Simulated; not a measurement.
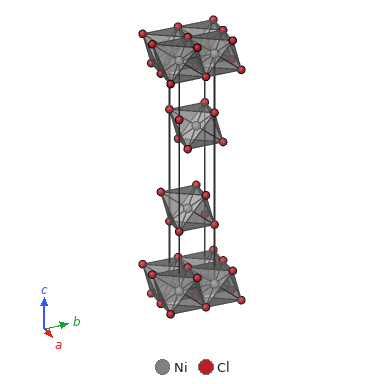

System: NiCl₂, space group R-3m (No. 166). The picture shows the conventional cell.

The given structure:
```
Ni Cl
1.0
     1.72600    0.99650    5.73050
    -1.72600    0.99650    5.73050
     0.00000   -1.99300    5.73050
Ni Cl
1 2
Direct
  0.00000 0.00000 0.00000
  0.25710 0.25710 0.25710
  0.74290 0.74290 0.74290
```

Calculation: elements put in turn on all sites of one element of the given relaxed cell, each crystal relaxed again keeping its symmetry; energy over elements is per atom, over the elements' standard states; plane waves with PAW datasets, Γ-centred k mesh; energies extrapolated to zero smearing. Level: PBE with D3(BJ).

```tsv
setting	value
wave cutoff	420 eV
```

Crystals with magnetic elements were run with spin.

What does the calculation give for the formation energies of the crystals made by putting other elements on the sites of Ni? The cases: Zn; Mg; Cd.

The lowest is Mg, at −2.0129 eV/atom; the next, Cd, is 0.8020 eV/atom higher. In rising order: Mg (−2.0129), Cd (−1.2109), Zn (−1.1969), in eV/atom. The volume per atom, in Å³, is 21.4 for Zn, 22.3 for Mg and 25.2 for Cd.

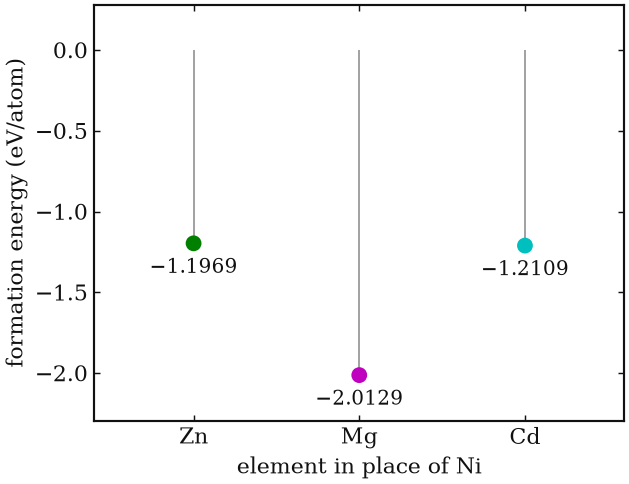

Caveats: odd k mesh can miss points on the zone edge.

Timing: 4 timed runs behind this (PBE+D3(BJ) cell relaxation; inputs of 3 atoms) took 4.2 to 81 s of wall time each, on one thread of Arm Neoverse V1 (where recorded). Launch command of the longest: `dft run input.yaml --threads 1 --pin off --max-ram 2560MiB --backend cpu --events-out ev --progress --plain --runs-dir out`. Some hosts were shared with other jobs. The program was a development build.
